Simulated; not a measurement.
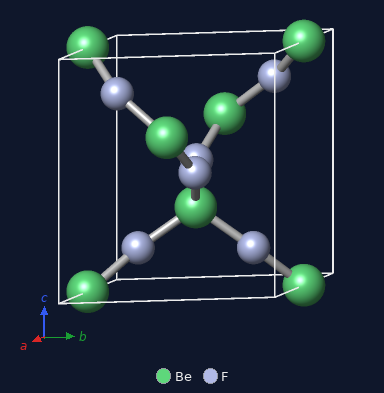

The figure gives a ball-and-stick picture of the atoms, viewed slightly off an axis. The wireframe shows the conventional unit cell. Cell: a = 4.92 Å, b = 4.92 Å, c = 5.40 Å, α = 90.00°, β = 90.00°, γ = 120.00°.

The initial geometry was a structure as deposited in the Crystallography Open Database, scaled to 101.2 % of the listed volume. The atoms were relaxed in a fixed cell with the program, DFT, PAW plane waves, LDA.

Q: Notes on the structure:

A: It has the composition BeF$_{2}$. The lattice is primitive hexagonal and the space group P6_222 (No. 180). Atoms per cell: 9 (3 Be, 6 F). Each Be atom has four F in a tetrahedral arrangement at about 1.6 Å around it. Around each F lie two Be in a bent arrangement at about 1.6 Å. The bonds build a three-dimensional framework.

Results below were computed with DFT, PAW plane waves, LDA; the settings were wavefunction cutoff 420 eV, the zone sampled with 6×6×6 points, Fermi-Dirac smearing of 0.038 eV, no spin polarisation.

Q: Is the electronic structure metallic or gapped?

A: An insulator at this level, with a gap of 7.78 eV on the k-mesh.

Q: List the Bader charges.

A: Be +1.77 e; F -0.88 e.

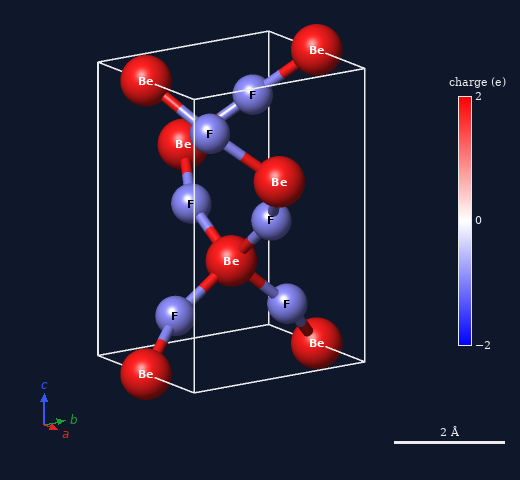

The atoms coloured by those charges. The run's cell of 9 atoms is drawn.

Q: Are forces and stress small enough to call this relaxed?

A: No. All forces vanish to within 0.01 eV/Å. The pressure is -4.5 GPa, so the cell would contract.

Run time: the run behind this (9 atoms in its input) took 33 s on 2 threads of AMD EPYC 9R14 (Zen 4), with a peak memory of 0.46 GiB. The command was `dft run input.yaml --threads 2 --pin off --max-ram 2560MiB --backend cpu --events-out ev --progress --plain --runs-dir out`. The host was shared, and the program was a development build.
